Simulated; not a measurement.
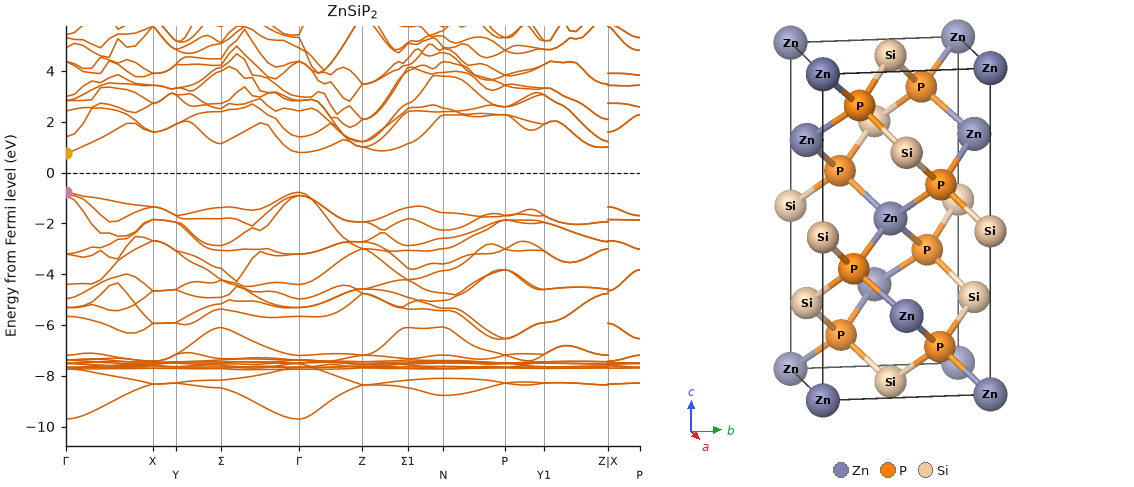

Write a caption that states what the plot shows.

Band structure of chalcopyrite-type ZnSiP2, space group I-42d, 8 atoms in the primitive cell (a = 5.373 Å, c = 10.460 Å (tetragonal axes)), beside the structure. Level of theory: r2SCAN, built-in PAW, no spin polarisation, no spin-orbit coupling, 5×5×5 k mesh, 500 eV cutoff. Energies are counted from the Fermi level.

The material is gapped. The gap along this path is 1.56 eV and direct: both edges lie at Γ. The top valence level at Γ is a single band, not degenerate (spin aside). The next level lies only 0.13 eV lower. The top valence band spans 1.3 eV and the lowest conduction band 1.5 eV. The direct gaps are 2.51 eV at Σ1, 3.85 eV at N and 1.56 eV at Γ.

The PAW data sets were made with another functional. LDA, GGA and most meta-GGA functionals understate gaps. The cell is a database's computed one. In reduced coordinates of the cell that was run, X is (0, 0, 0.5), Y is (−0.132, 0.132, 0.5), Σ is (−0.316, 0.316, 0.316), Z is (0.5, 0.5, −0.5), Σ1 is (0.316, 0.684, −0.316), N is (0, 0.5, 0), P is (0.25, 0.25, 0.25) and Y1 is (0.5, 0.5, −0.132).

Run time: the r2SCAN band structure behind this (8 atoms in its input) needed 11 s of wall time on 4 threads of Intel Xeon 6975P-C (Granite Rapids), with a peak memory of 1.2 GiB. Command: `dft run input.yaml --threads 4 --pin off --max-ram 11264MiB --backend cpu --events-out ev --progress --plain --runs-dir out`. The host was shared, so the time is rough. The program was a development build.
